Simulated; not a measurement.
## Run report: Al$_{3}$As$_{3}$H, geometry relaxation (part 1 of 3)

Al$_{3}$As$_{3}$H (slab, 7 atoms in the cell), computed with DFT PBEsol, scalar-relativistic, plane waves, PAW, spin-polarised.

The structure derives from an entry of the Crystallography Open Database. The input holds or restrains some coordinates. It belongs to a series of runs on one base structure; here: H put at a bridge As-As site. Figures and captions count atoms from 1; the log counts them from 0 in places.

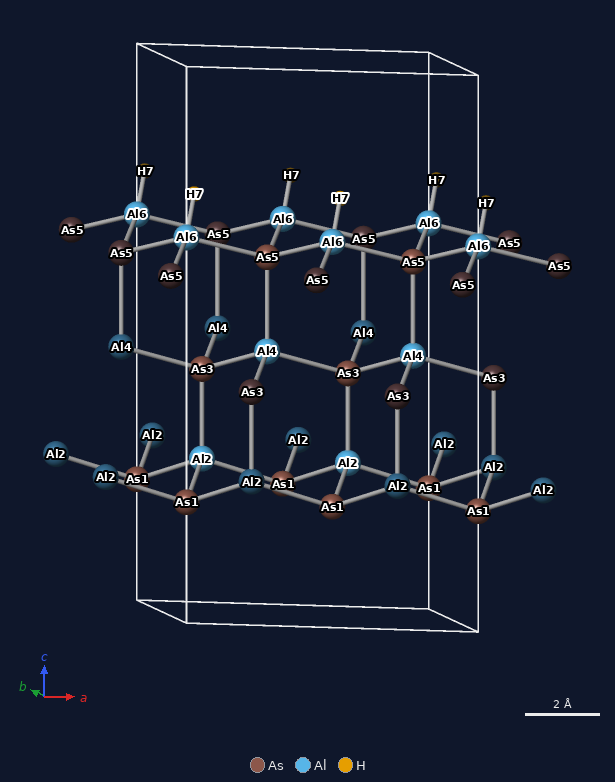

The input geometry (ball-and-stick view of the 2 × 1 repeat of the cell, with the vacuum cut short, seen slightly off an axis; neighbours outside the cell are drawn fainter; atoms are numbered from 1 in the order of the input). An atom can appear more than once, as a periodic image.

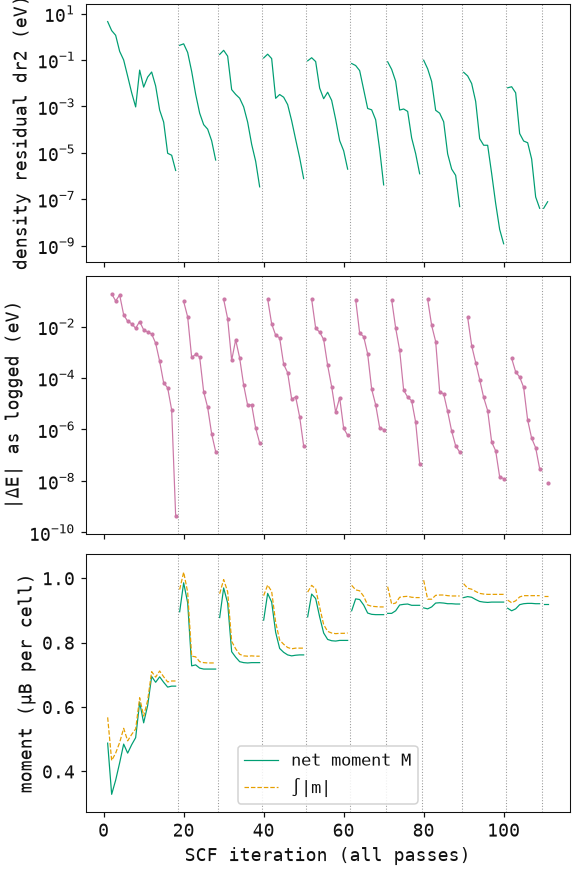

Convergence of the self-consistent field: density residual dr2, size of the energy change and magnetic moment against the SCF iteration. The dotted lines part the SCF passes of the relaxation: geometry steps, rejected trials and re-solves on a re-selected basis. The 11 passes take 2 to 18 iterations each, 111 in all. The net moment goes from 0.5 to 0.9 μB per cell.

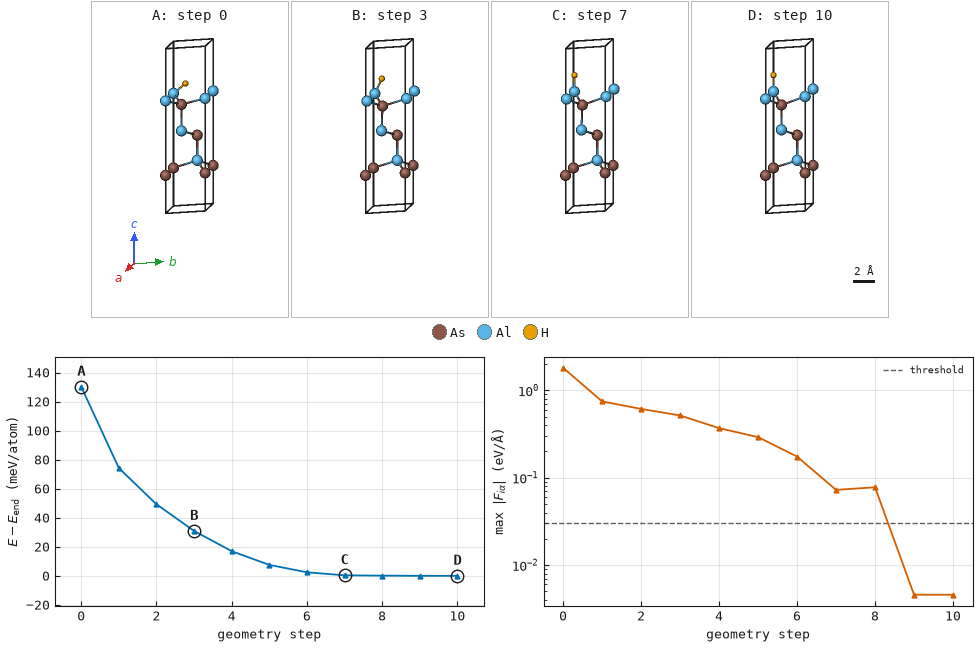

Frames of the restrained relaxation (ball-and-stick view of the cell of the calculation, with the vacuum cut short, seen slightly off an axis) above the curves, on which the letters mark them (the first geometry is step 0 here and step 1 in the log).

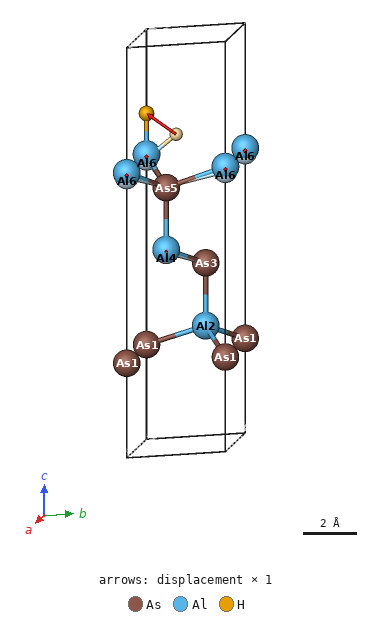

Start (faint) and end (solid) with the displacements as red arrows, at true length (ball-and-stick view of the cell of the calculation, with the vacuum cut short, seen slightly off an axis). After 10 geometry steps the energy has fallen by 130 meV per atom. The largest force component left free by the constraints goes from 1.8 to 0.0046 eV/Å. The largest move is that of H7, 1.39 Å. Largest moves by element: H 1.39 Å, Al 0.18 Å, As 0.05 Å. The lattice vectors keep their values. Distances before and after: Al4–As5 2.578 → 2.425 Å, As5–Al6 2.412 → 2.486 Å, Al6–H7 1.530 → 1.593 Å, As3–Al4 2.430 → 2.464 Å. Among the angles that change: As5–Al6–H7 155.4° → 111.2°, As5–Al6–H7 79.6° → 111.3°, Al4–As5–Al6 106.2° → 111.3°. (Atoms are counted from 1 in the order of the input.)

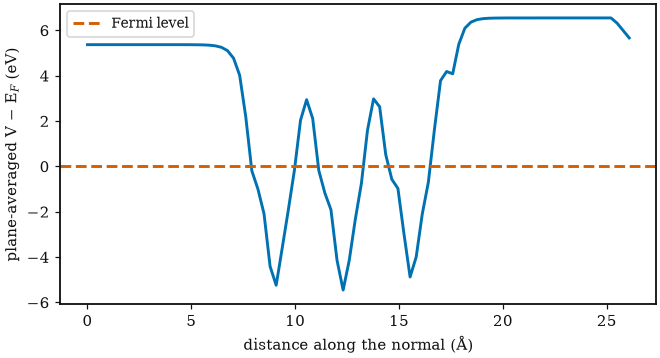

Plane average of the electrostatic potential energy of an electron across the cell, from the Fermi level. The vacuum level lies 6.55 eV above the Fermi level on the upper side and 5.37 eV on the lower.

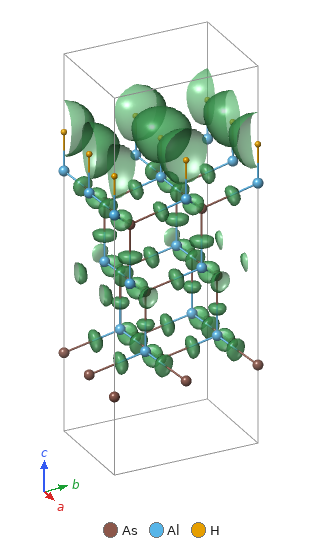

Isosurface of the ELF at 0.85 (green), seen slightly off an axis. Core shells and regions of very low density are left out. Sticks mark near contacts. Values along some short contacts: Al–H (1.59 Å): the ELF is about 1 at the midpoint. The plotted fields are those of the smooth pseudo-waves, so they aren't physical inside the PAW spheres.

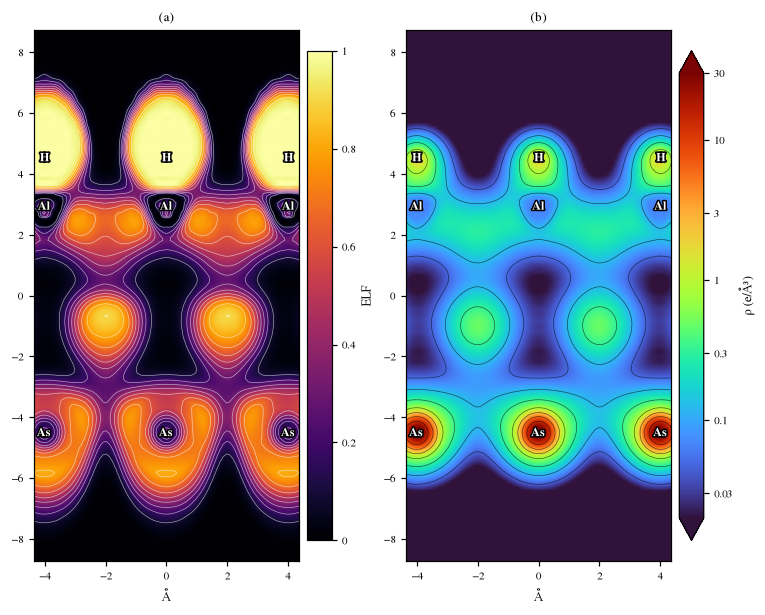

(a) electron localisation function; (b) valence electron density on the (010) plane of the calculation cell, a cut from vacuum to vacuum. The section cuts through As, Al and H sites. Al–H (1.59 Å): ρ is about 0.45 e/Å³ halfway; the ELF is about 1 at the midpoint. The density dies away to nearly zero in the vacuum.

The input that produced these results follows, with the program's output.

**Input**
```yaml
crystal:
  lattice:
    - [4.012545656, 0.0, 0.0]
    - [-2.006272828, 3.474966472, 0.0]
    - [0.0, 0.0, 26.3715170702]
  atoms:
    - { symbol: As, position: [0.0, 0.0, 0.3223174448] }
    - { symbol: Al, position: [0.3333333333, 0.6666666667, 0.3533758573] }
    - { symbol: As, position: [0.3333333333, 0.6666666667, 0.4465510944] }
    - { symbol: Al, position: [0.6666666667, 0.3333333333, 0.4744244183] }
    - { symbol: As, position: [0.6666666667, 0.3333333333, 0.5721729261] }
    - { symbol: Al, position: [0.0, 0.0, 0.5976709993] }
    - { symbol: H, position: [0.1666666667, 0.3333333333, 0.6355906987], spin: 1.0 }
basis:
  ecutwfc: 420
kpoints:
  mp_grid: { grid: [9, 9, 1] }
hamiltonian:
  xc: pbesol
scf:
  occupations: { method: gaussian, width: 0.05 }
output:
  forces: true
  eigenvalues: true
  populations: true
  write_density: true
  write_potential: true
  elf: true
  volumetric_format: npy
magnetization:
  spin_polarized: true
relax:
  adjacent_minimum: "off"
  f_tol: 0.03
  max_steps: 70
  constraints: [{ sites: [0, 1, 2] }]
efield:
  axis: 3
  dipole_correction: true
  ramp_width: 0.04
```

Run as:
```bash
dft run input.yaml --threads 2 --pin off --max-ram 5120MiB --backend cpu --events-out ev --progress --plain --runs-dir out
```

**The program's output**
```
Engine: dft, x86_64-unknown-linux-gnu
Pseudopotentials: kind: paw
Pseudopotential: As, paw, valence charge 15, recommended cutoff 420 eV (normal), As.paw
Pseudopotential: Al, paw, valence charge 3, recommended cutoff 420 eV (normal), Al.paw
Pseudopotential: H, paw, valence charge 1, recommended cutoff 420 eV (normal), H.paw
Functional definition: PBEsol
  exchange = pbesol_x
  correlation = pbesol_c
Crystal: 7 atoms, lattice volume = 367.710 Å³
Basis set: ecut = 420 eV, 7265 PW (Γ), exchange–correlation on 54×54×360 points (8 copies of the dense FFT grid, shifted against one another)
Bands: 35, of which v1, the nominal top of the filled ones, is band 28 counted from 1 (27 counted from 0)
Symmetry: 2 space group operations
k-points: 25 of 81 (time reversal used)
Non-local potential: As, projectors of the file, l = 0: 2, l = 1: 2, l = 2: 3, l = 3: 1
Non-local potential: Al, projectors of the file, l = 0: 2, l = 1: 2, l = 2: 1
Non-local potential: H, projectors of the file, l = 0: 2, l = 1: 1
PAW form: soft (Blöchl's): semilocal exchange-correlation on the pseudo side does not see the compensation charge
PAW frozen core: As, regenerated for the run's functional, and the local potential with it (the file was generated under x = pbe(κ = 0.804, μ = 0.2195149727645171), c = pbe(β = 0.06672455060314922))
PAW frozen core: Al, regenerated for the run's functional, and the local potential with it (the file was generated under x = pbe(κ = 0.804, μ = 0.2195149727645171), c = pbe(β = 0.06672455060314922))
PAW one-centre angular grid: As, 590 points (default); XC on 64 Gauss nodes
PAW one-centre angular grid: Al, 110 points (default); XC on 64 Gauss nodes
PAW one-centre angular grid: H, 110 points (default); XC on 64 Gauss nodes
Initial density: superposition of atomic densities (neutral atoms: chi_scale 0, normalization atom)
Starting moments: Σ|m| = 1 μB on 1 of 7 sites
Initial wavefunctions: pseudopotential atomic-orbital guess
Functional: x = pbesol(κ = 0.804, μ = 0.12345679012345678), c = pbesol(β = 0.046)
```

Timing: the PBEsol relaxation behind this (7 atoms in its input) took 7.5 min on 2 threads of Intel Xeon Platinum 8259CL (Skylake/Cascade Lake), with a peak memory of 1.1 GiB. The host was shared, and the program was a development build.
